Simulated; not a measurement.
# WN2: properties at the relaxed cell

The task, for WN2: relax it again with other functionals.

Program: an electronic-structure code. Level of theory: DFT PBE, scalar-relativistic, plane waves, PAW. These are calculated values, not measurements.

2 further runs of the same task are left out: 1 that didn't finish, 1 set aside as unsound or not needed.

## (1) The structure to begin with

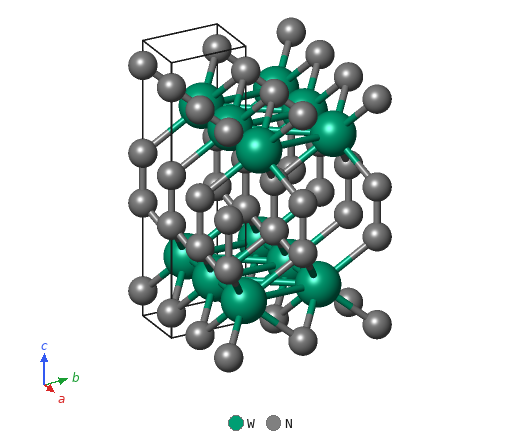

Start, viewed slightly off an axis; tungsten teal, nitrogen grey. 3×2×1 cells are drawn. Atoms on the faces are drawn again on the opposite ones.

Structure file:

```cif
data_structure
_symmetry_space_group_name_H-M 'P6_3/mmc'
_symmetry_Int_Tables_number 194
_cell_length_a 2.9310
_cell_length_b 2.9310
_cell_length_c 7.7861
_cell_angle_alpha 90.000
_cell_angle_beta 90.000
_cell_angle_gamma 120.000
_cell_volume 57.93
loop_
_atom_site_label
_atom_site_type_symbol
_atom_site_symmetry_multiplicity
_atom_site_Wyckoff_symbol
_atom_site_fract_x
_atom_site_fract_y
_atom_site_fract_z
_atom_site_occupancy
W1 W 2 d 0.33333 0.66667 0.75000 1
N1 N 4 e 0.00000 0.00000 0.90965 1
```

It goes back to an entry of the Materials Project, which need not be the stable form.

This cell was relaxed beforehand with the same method: volume 9.65 Å³/atom, gap on the mesh 1.27 eV.

## (2) The cell under LDA

Input file input.yaml:

```yaml
crystal:
  lattice:
    - [2.931002378, 0.0, 0.0]
    - [-1.465501189, 2.5383225179, 0.0]
    - [0.0, 0.0, 7.7860785287]
  atoms:
    - { symbol: W, position: [0.3333333333, 0.6666666667, 0.75] }
    - { symbol: W, position: [0.6666666667, 0.3333333333, 0.25] }
    - { symbol: "N", position: [0.0, 0.0, 0.9096526722] }
    - { symbol: "N", position: [0.0, 0.0, 0.0903473278] }
    - { symbol: "N", position: [0.0, 0.0, 0.4096526722] }
    - { symbol: "N", position: [0.0, 0.0, 0.5903473278] }
basis:
  ecutwfc: 420
kpoints:
  mp_grid: { grid: [12, 12, 4] }
hamiltonian:
  xc: lda
scf:
  occupations: { method: gaussian, width: 0.02 }
output:
  forces: true
  stress: true
  eigenvalues: true
relax:
  adjacent_minimum: "off"
  f_tol: 0.005
  max_steps: 50
  cell: { stress_tol: 0.05 }
```

On the command line:

```sh
> dft run input.yaml --threads 1 --pin off --max-ram 2560MiB --backend cpu --events-out ev --progress --plain --runs-dir out
```

The program printed:

```text
Warning: RAYON_NUM_THREADS=1 ignored (pool sized by the plan → 1); use --threads N
Engine: dft, x86_64-unknown-linux-gnu
Pseudopotentials: kind: paw
Pseudopotential: W, paw, valence charge 14, recommended cutoff 420 eV (normal), W.paw
Pseudopotential: N, paw, valence charge 5, recommended cutoff 420 eV (normal), N.paw
Functional definition: SPW92
  exchange = slater_x
  correlation = pw_c
Crystal: 6 atoms, lattice volume = 57.927 Å³
Basis set: ecut = 420 eV, 1119 PW (Γ)
Bands: 30, of which v1, the nominal top of the filled ones, is band 24 counted from 1 (23 counted from 0)
Symmetry: 24 space group operations
Space group: P63/mmc (ITA 194), of the structure as read, at distance tolerance 3.9e-5 Å
k-points: 57 of 576
Non-local potential: W, projectors of the file, l = 0: 3, l = 1: 2, l = 2: 2, l = 3: 1
Non-local potential: N, projectors of the file, l = 0: 2, l = 1: 2, l = 2: 1
PAW form: soft (Blöchl's): semilocal exchange-correlation on the pseudo side does not see the compensation charge
PAW frozen core: W, regenerated for the run's functional, and the local potential with it (the file was generated under x = pbe(κ = 0.804, μ = 0.2195149727645171), c = pbe(β = 0.06672455060314922))
PAW frozen core: N, regenerated for the run's functional, and the local potential with it (the file was generated under x = pbe(κ = 0.804, μ = 0.2195149727645171), c = pbe(β = 0.06672455060314922))
PAW one-centre angular grid: W, 590 points (default); XC on 64 Gauss nodes
PAW one-centre angular grid: N, 110 points (default); XC on 64 Gauss nodes
Initial density: superposition of atomic densities (neutral atoms: chi_scale 0, normalization atom), corrected by the library's trained network
Initial wavefunctions: pseudopotential atomic-orbital guess
Functional: x = slater, c = lda
SCF iter   1: F=—  HF=-21758.342345 eV  |F-HF|=—  |Δ(HF+E_count)|=         —  Δρ=2.18e-2  dr2=3.05e-1  ethr=1.77e-3  ⟨swp⟩=6.1  Hψ=7616  notcnv=0
preconditioner: auto → Resta (q_TF=auto, 2.644 Å⁻¹)  ε∞=7.3  [insulator: Δε(μ)=1.278 eV  Ē_g=11.004 eV  σ=0.020 eV  W_gap=1.00  n_scr=24 (ndim 8)  ℏωp=27.6 eV  f_vac=0.000  D(μ)=0.00/eV (n_scr^D=0)  ε∞_Penn≈7.3]
SCF iter   2: F=—  HF=-21758.294274 eV  |F-HF|=—  |Δ(HF+E_count)|=   4.81e-2  Δρ=9.24e-3  dr2=5.70e-2  ethr=6.35e-4  ⟨swp⟩=1.8  Hψ=2320  notcnv=0  defer=87
SCF iter   3: F=—  HF=-21758.282766 eV  |F-HF|=—  |Δ(HF+E_count)|=   1.15e-2  Δρ=1.59e-3  dr2=1.32e-3  ethr=1.19e-4  ⟨swp⟩=2.0  Hψ=2374  notcnv=0  defer=92
SCF iter   4: F=—  HF=-21758.282391 eV  |F-HF|=—  |Δ(HF+E_count)|=   3.75e-4  Δρ=2.11e-4  dr2=2.05e-5  ethr=2.74e-6  ⟨swp⟩=2.0  Hψ=2355  notcnv=0  defer=92
SCF iter   5: F=—  HF=-21758.282393 eV  |F-HF|=—  |Δ(HF+E_count)|=   1.88e-6  Δρ=4.88e-5  dr2=1.25e-6  ethr=4.28e-8  ⟨swp⟩=2.3  Hψ=2724  notcnv=0  defer=92
SCF iter   6: F=-21758.282393 eV  HF=-21758.282393 eV  |F-HF|=1.55e-9  |Δ(HF+E_count)|=   2.96e-8  Δρ=8.05e-6  dr2=3.23e-8  ethr=2.08e-10  ⟨swp⟩=10.1  Hψ=8101  notcnv=0
SCF 1 converged in 6 iterations: F = -21758.282393 eV  dr2 = 3.23e-8
relax step   1: F+E_penalty+E_count = -21758.28239262 eV  Δ(F+E_penalty+E_count) = +0.000e0 eV  max|allowed force component| = 7.879e-2 eV/Å  Δτ_max = 0.0000 Å  P = -16.045 GPa  Ω = 57.927 Å³  (6 SCF iters, dr2 threshold 1.00e-7 eV, accepted)
Crystal: 6 atoms, lattice volume = 54.600 Å³
Basis set: ecut = 420 eV, 1069 PW (Γ)
Initial density: handed on by an earlier stage of this run
Initial wavefunctions: those handed on with the density
iter 1 solved again at ethr=1.00e-4 eV; its pass at ethr=3.10e-3 eV (dr2=4.80e-2 eV) is discarded
SCF iter   1: F=—  HF=-21758.411622 eV  |F-HF|=—  |Δ(HF+E_count)|=         —  Δρ=9.30e-3  dr2=4.98e-2  ethr=1.00e-4  ⟨swp⟩=2.1  Hψ=10475  notcnv=0
preconditioner: auto → Resta (q_TF=auto, 2.670 Å⁻¹)  ε∞=6.9  [insulator: Δε(μ)=1.340 eV  Ē_g=11.683 eV  σ=0.020 eV  W_gap=1.00  n_scr=24 (ndim 8)  ℏωp=28.4 eV  f_vac=0.000  D(μ)=0.00/eV (n_scr^D=0)  ε∞_Penn≈6.9]
SCF iter   2: F=—  HF=-21758.397429 eV  |F-HF|=—  |Δ(HF+E_count)|=   1.42e-2  Δρ=4.29e-3  dr2=1.47e-2  ethr=1.00e-4  ⟨swp⟩=2.1  Hψ=2679  notcnv=0
SCF iter   3: F=—  HF=-21758.391826 eV  |F-HF|=—  |Δ(HF+E_count)|=   5.60e-3  Δρ=9.31e-4  dr2=8.05e-4  ethr=3.06e-5  ⟨swp⟩=2.1  Hψ=2781  notcnv=0
SCF iter   4: F=—  HF=-21758.391592 eV  |F-HF|=—  |Δ(HF+E_count)|=   2.34e-4  Δρ=1.91e-4  dr2=1.39e-5  ethr=1.68e-6  ⟨swp⟩=2.0  Hψ=2464  notcnv=0
SCF iter   5: F=—  HF=-21758.391595 eV  |F-HF|=—  |Δ(HF+E_count)|=   3.22e-6  Δρ=2.39e-5  dr2=1.47e-7  ethr=2.89e-8  ⟨swp⟩=2.5  Hψ=2768  notcnv=0
SCF iter   6: F=-21758.391595 eV  HF=-21758.391595 eV  |F-HF|=1.42e-10  |Δ(HF+E_count)|=   1.03e-7  Δρ=2.55e-6  dr2=1.89e-9  ethr=3.06e-10  ⟨swp⟩=3.6  Hψ=6720  notcnv=0
SCF 2 converged in 6 iterations: F = -21758.391595 eV  dr2 = 1.89e-9
relax step   2: F+E_penalty+E_count = -21758.39159496 eV  Δ(F+E_penalty+E_count) = -1.092e-1 eV  max|allowed force component| = 4.084e-1 eV/Å  Δτ_max = 0.0037 Å  P = +5.168 GPa  Ω = 54.600 Å³  energy of the carried Pulay correction = +1.818e-2 eV  (6 SCF iters, dr2 threshold 6.00e-7 eV, accepted)
Crystal: 6 atoms, lattice volume = 55.524 Å³
iter 1 solved again at ethr=8.62e-6 eV; its pass at ethr=3.10e-3 eV (dr2=4.14e-3 eV) is discarded
SCF iter   1: F=—  HF=-21758.422181 eV  |F-HF|=—  |Δ(HF+E_count)|=         —  Δρ=2.91e-3  dr2=4.44e-3  ethr=8.62e-6  ⟨swp⟩=2.1  Hψ=10886  notcnv=0
preconditioner: auto → Resta (q_TF=auto, 2.663 Å⁻¹)  ε∞=6.9  [insulator: Δε(μ)=1.429 eV  Ē_g=11.579 eV  σ=0.020 eV  W_gap=1.00  n_scr=24 (ndim 8)  ℏωp=28.2 eV  f_vac=0.000  D(μ)=0.00/eV (n_scr^D=0)  ε∞_Penn≈6.9]
SCF iter   2: F=—  HF=-21758.421232 eV  |F-HF|=—  |Δ(HF+E_count)|=   9.49e-4  Δρ=1.60e-3  dr2=1.58e-3  ethr=8.62e-6  ⟨swp⟩=1.0  Hψ=1712  notcnv=0
SCF iter   3: F=—  HF=-21758.420752 eV  |F-HF|=—  |Δ(HF+E_count)|=   4.81e-4  Δρ=2.19e-4  dr2=2.34e-5  ethr=3.28e-6  ⟨swp⟩=2.0  Hψ=2410  notcnv=0
SCF iter   4: F=—  HF=-21758.420749 eV  |F-HF|=—  |Δ(HF+E_count)|=   2.21e-6  Δρ=3.97e-5  dr2=1.15e-6  ethr=4.87e-8  ⟨swp⟩=2.5  Hψ=2774  notcnv=0
iter 5 did not close the SCF: its close was put off for the readings that it lacked (scf_convergence_deferred on its scf_iter line)
SCF iter   5: F=-21758.420749 eV  HF=-21758.420749 eV  |F-HF|=3.79e-9  |Δ(HF+E_count)|=   8.71e-8  Δρ=6.87e-6  dr2=1.38e-8  ethr=2.39e-9  ⟨swp⟩=2.0  Hψ=2539  notcnv=0
SCF iter   6: F=-21758.420749 eV  HF=-21758.420749 eV  |F-HF|=6.18e-11  |Δ(HF+E_count)|=   5.83e-9  Δρ=9.96e-7  dr2=3.40e-10  ethr=2.87e-11  ⟨swp⟩=2.0  Hψ=5282  notcnv=0
SCF 3 converged in 6 iterations: F = -21758.420749 eV  dr2 = 3.40e-10
relax step   3: F+E_penalty+E_count = -21758.42074927 eV  Δ(F+E_penalty+E_count) = -2.915e-2 eV  max|allowed force component| = 2.085e-1 eV/Å  Δτ_max = 0.0032 Å  P = -0.101 GPa  Ω = 55.524 Å³  energy of the carried Pulay correction = +1.303e-2 eV  (6 SCF iters, dr2 threshold 6.00e-7 eV, accepted)
[... 13 lines left out ...]
relax step   4: F+E_penalty+E_count = -21758.42237375 eV  Δ(F+E_penalty+E_count) = -1.624e-3 eV  max|allowed force component| = 1.297e-1 eV/Å  Δτ_max = 0.0019 Å  P = -0.194 GPa  Ω = 55.492 Å³  energy of the carried Pulay correction = +1.320e-2 eV  (6 SCF iters, dr2 threshold 6.00e-7 eV, accepted)
[... 12 lines left out ...]
relax step   5: F+E_penalty+E_count = -21758.42309553 eV  Δ(F+E_penalty+E_count) = -7.218e-4 eV  max|allowed force component| = 1.198e-3 eV/Å  Δτ_max = 0.0019 Å  P = +0.003 GPa  Ω = 55.455 Å³  energy of the carried Pulay correction = +1.341e-2 eV  (6 SCF iters, dr2 threshold 6.00e-7 eV, accepted)
[... 11 lines left out ...]
relax step   6: F+E_penalty+E_count = -21758.41171867 eV  Δ(F+E_penalty+E_count) = +1.138e-2 eV  max|allowed force component| = 1.249e-4 eV/Å  Δτ_max = 0.0000 Å  P = -0.300 GPa  Ω = 55.455 Å³  stress off target by 4.25e-1 GPa  SCF on the basis re-selected at this cell (its energy is not comparable with the rows above)  (6 SCF iters)
[... 14 lines left out ...]
relax step   7: F+E_penalty+E_count = -21758.41195962 eV  Δ(F+E_penalty+E_count) = -2.409e-4 eV  max|allowed force component| = 1.907e-4 eV/Å  Δτ_max = 0.0000 Å  P = -0.001 GPa  Ω = 55.417 Å³  energy of the carried Pulay correction = +2.022e-4 eV  (6 SCF iters, dr2 threshold 4.51e-7 eV, accepted)
iter 1 solved again at ethr=1.91e-8 eV; its pass at ethr=3.10e-3 eV (dr2=9.17e-6 eV) is discarded
SCF iter   1: F=—  HF=-21758.411801 eV  |F-HF|=—  |Δ(HF+E_count)|=         —  Δρ=4.60e-6  dr2=1.95e-9  ethr=1.91e-8  ⟨swp⟩=4.1  Hψ=13204  notcnv=0
SCF iter   2: F=—  HF=-21758.411802 eV  |F-HF|=—  |Δ(HF+E_count)|=   1.04e-6  Δρ=2.25e-6  dr2=3.26e-10  ethr=4.06e-12  ⟨swp⟩=3.6  Hψ=3671  notcnv=0
iter 3 did not close the SCF: its close was put off for the readings that it lacked (scf_convergence_deferred on its scf_iter line)
SCF iter   3: F=-21758.411802 eV  HF=-21758.411802 eV  |F-HF|=1.09e-11  |Δ(HF+E_count)|=  1.71e-10  Δρ=4.15e-7  dr2=1.47e-11  ethr=1.00e-12  ⟨swp⟩=2.0  Hψ=2584  notcnv=0
iter 4 did not close the SCF: its close was put off for the readings that it lacked (scf_convergence_deferred on its scf_iter line)
SCF iter   4: F=-21758.411802 eV  HF=-21758.411802 eV  |F-HF|=7.28e-12  |Δ(HF+E_count)|=  1.46e-11  Δρ=1.70e-8  dr2=8.54e-14  ethr=1.00e-12  ⟨swp⟩=1.0  Hψ=1710  notcnv=0
iter 5 did not close the SCF: its close was put off for the readings that it lacked (scf_convergence_deferred on its scf_iter line)
SCF iter   5: F=-21758.411802 eV  HF=-21758.411802 eV  |F-HF|=0.00e0  |Δ(HF+E_count)|=  7.28e-12  Δρ=5.80e-9  dr2=1.57e-14  ethr=1.00e-12  ⟨swp⟩=1.0  Hψ=1710  notcnv=0
iter 6 did not close the SCF: its close was put off for the readings that it lacked (scf_convergence_deferred on its scf_iter line)
SCF iter   6: F=-21758.411802 eV  HF=-21758.411802 eV  |F-HF|=0.00e0  |Δ(HF+E_count)|=  3.64e-12  Δρ=2.19e-9  dr2=2.95e-15  ethr=1.00e-12  ⟨swp⟩=1.0  Hψ=1710  notcnv=0
SCF iter   7: F=-21758.411802 eV  HF=-21758.411802 eV  |F-HF|=7.28e-12  |Δ(HF+E_count)|=  7.28e-12  Δρ=4.19e-10  dr2=1.03e-16  ethr=1.00e-12  ⟨swp⟩=1.0  Hψ=3650  notcnv=0
SCF 8 converged in 7 iterations: F = -21758.411802 eV  dr2 = 1.03e-16
relax step   8: F+E_penalty+E_count = -21758.41180210 eV  Δ(F+E_penalty+E_count) = +1.575e-4 eV  max|allowed force component| = 1.766e-4 eV/Å  Δτ_max = 0.0000 Å  P = -0.003 GPa  Ω = 55.417 Å³  stress off target by 4.50e-3 GPa  SCF on the basis re-selected at this cell (its energy is not comparable with the rows above)  (7 SCF iters)
basis re-selected at this cell: Δ(F+E_penalty+E_count) = +1.575e-4 eV, ΔP = -0.002 GPa vs the last step (what re-selecting the basis moved, of the pressure what is left beyond the Pulay correction that the steps carried, after the strain that the cell walked since its last selection, with what the two solves' SCF thresholds leave and, on support functions, any second-order correction that the steps lacked; it is no measure of the basis error at this ecutwfc). This SCF's stress stands 4.50e-3 GPa from its target on what of the cell is left free (relax.cell.stress_tol is 5.00e-2 GPa) and its largest allowed force component is 1.77e-4 eV/Å (relax.f_tol is 5.00e-3 eV/Å): within both
SCF converged after 7 iterations
Free energy (F): -21758.411802 eV
Harris-Foulkes:  -21758.411802 eV  (|F-HF|=7.28e-12)
Internal energy: -21758.411802 eV  (E = F + TS)
E sigma→0 (E₀):  -21758.411802 eV
Fermi energy:    18.709048 eV
--- Per-component energies (eV) ---
  E_band       = -155.436699
  E_kinetic    = 1437.854300
  E_local      = -2073.164042  (includes V_loc(G=0)·N_el)
  E_nonlocal   = 197.706209
  E_hartree    = 704.129066
  E_xc         = -770.112601
  E_vxc        = -784.517255  (∫ρ·V_xc dr)
  E_paw        = -17092.310984  (= ΣΔE_a)
  E_vpaw       = -341.574303  (= ΣTr[D̂ρ^β])
  E_aug_tail   = 0.000260  (compensation charges beyond the density's cutoff)
  E_ewald      = -4163.400493
  E_core_change = 0.886482  (= ΣΔE_core)
  E_smearing   = -0.000000  (= −TS)
  E_closure    = 0.000000  (closes the sum)
  Σ components = -21758.411802   (vs F -21758.411802, Δ=0.00e0)
--- Forces (eV/Å), atoms counted from 1 ---
  atom   1  W      0.00000000    -0.00000000     0.00000000
  atom   2  W      0.00000000     0.00000000     0.00000000
  atom   3  N     -0.00000000    -0.00000000     0.00017658
  atom   4  N      0.00000000     0.00000000    -0.00017658
  atom   5  N     -0.00000000     0.00000000     0.00017658
  atom   6  N      0.00000000    -0.00000000    -0.00017658
  max |Σ_I F_I| component: 1.02e-16 eV/Å
--- Stress (GPa, compression-positive) ---
       -0.004500      -0.000000       0.000000
       -0.000000      -0.004500       0.000000
        0.000000       0.000000      -0.001139
  P = ⅓ Tr σ = -0.0034 GPa (-0.034 kbar)
--- Band table (eV; the first three rows and the last of 57) ---
  k-point 0: bands = ["-56.4509", "-56.4506", "-20.7686", "-20.7269", "-20.4519", "-20.4519", "-20.4518", "-20.4518", "-2.9177", "-1.8762", "2.2318", "6.4759", "6.5618", "11.8164", "11.8164", "12.2013", "12.8755", "12.8755", "13.6818", "13.6818", "14.8241", "15.9795", "15.9795", "16.9666", "19.4668", "19.4668", "21.0033", "21.0033", "21.7874", "22.2505"]
  k-point 1: bands = ["-56.4509", "-56.4507", "-20.7626", "-20.7331", "-20.4518", "-20.4518", "-20.4518", "-20.4518", "-2.7976", "-2.0758", "2.6346", "4.9862", "8.1570", "11.3686", "11.9016", "11.9016", "12.5526", "12.5526", "14.1462", "14.1462", "15.4389", "15.6529", "15.6529", "16.8143", "19.7139", "19.7139", "20.7682", "20.7682", "21.8399", "22.3919"]
  k-point 2: bands = ["-56.4508", "-56.4508", "-20.7478", "-20.7478", "-20.4518", "-20.4518", "-20.4518", "-20.4518", "-2.4731", "-2.4731", "3.6432", "3.6432", "9.8235", "9.8235", "12.1551", "12.1551", "12.1551", "12.1551", "14.9266", "14.9266", "14.9266", "14.9266", "16.3002", "16.3002", "20.2454", "20.2454", "20.2454", "20.2454", "22.1038", "22.1038"]
  k-point 56: bands = ["-56.3727", "-56.3727", "-21.1782", "-21.1782", "-21.0527", "-21.0527", "-20.5275", "-20.5275", "-1.3435", "-1.3435", "4.9613", "4.9613", "9.2334", "9.2334", "9.4876", "9.4876", "11.1388", "11.1388", "13.1859", "13.1859", "15.5195", "15.5195", "17.9995", "17.9995", "19.7791", "19.7791", "21.3622", "21.3622", "23.9798", "23.9798"]
--- Relaxed structure (6 steps of the walk, 6 accepted, 2 SCFs on fresh bases) ---
  F+E_penalty+E_count = -21758.41180210 eV   max|allowed force component| = 1.766e-4 eV/Å   (the final SCF, on the basis selected at the relaxed cell)
  cell:  # Å, volume = 55.4168 Å³
    - [2.8834986127377977, 1.519701081114256e-36, 0.0]
    - [-1.4417493063688989, 2.49718305040812, 0.0]
    - [0.0, 0.0, 7.6961064639340275]
  atoms:
    - { symbol: W, position: [0.3333333333333333, 0.6666666666666667, 0.75] }
    - { symbol: W, position: [0.6666666666666667, 0.33333333333333337, 0.25] }
    - { symbol: N, position: [2.9063468849035713e-34, 9.463189205247073e-34, 0.9102086677831587] }
    - { symbol: N, position: [3.8563679611964517e-35, -1.835732248946593e-33, 0.0897913322168413] }
    - { symbol: N, position: [-5.267988878725325e-35, -2.543890728448378e-33, 0.4102086677831588] }
    - { symbol: N, position: [1.1541090758924066e-34, 9.463189205247073e-34, 0.5897913322168413] }
```

It took 69 s on 1 thread of Intel Xeon at 2.70GHz, shared host; peak memory 0.4 GiB.

The steps of the relaxation:

| step | energy from step 1 (eV/cell) | largest force component (eV/Å) | pressure (GPa) | volume (Å³) |
| --- | --- | --- | --- | --- |
| 1 | 0.0000 | 0.0788 | -16.04 | 57.93 |
| 2 | -0.1092 | 0.4084 | 5.17 | 54.60 |
| 3 | -0.1384 | 0.2085 | -0.10 | 55.52 |
| 4 | -0.1400 | 0.1297 | -0.19 | 55.49 |
| 5 | -0.1407 | 0.0012 | 0.00 | 55.46 |
| 6 | -0.1293 | 0.0001 | -0.30 | 55.46 |
| 7 | -0.1296 | 0.0002 | 0.00 | 55.42 |
| 8 | -0.1294 | 0.0002 | 0.00 | 55.42 |

Step 1 is the start. Steps 6, 8 each repeat the geometry before them on a plane-wave basis chosen anew, so the energy can jump there without any move.

|  | before | after | change |
| --- | --- | --- | --- |
| a (Å) | 2.931 | 2.883 | -1.6 % |
| b (Å) | 2.931 | 2.883 | -1.6 % |
| c (Å) | 7.786 | 7.696 | -1.2 % |
| volume (Å³/atom) | 9.65 | 9.24 | -4.3 % |
| shortest distance (Å) | 1.407 | 1.382 | -1.8 % |
| space group (0.01 Å) | P6_3/mmc | P6_3/mmc | same |

The run keeps the 24 symmetry operations of the start, so it could not have lowered the symmetry.

[end of part 1 of 2]
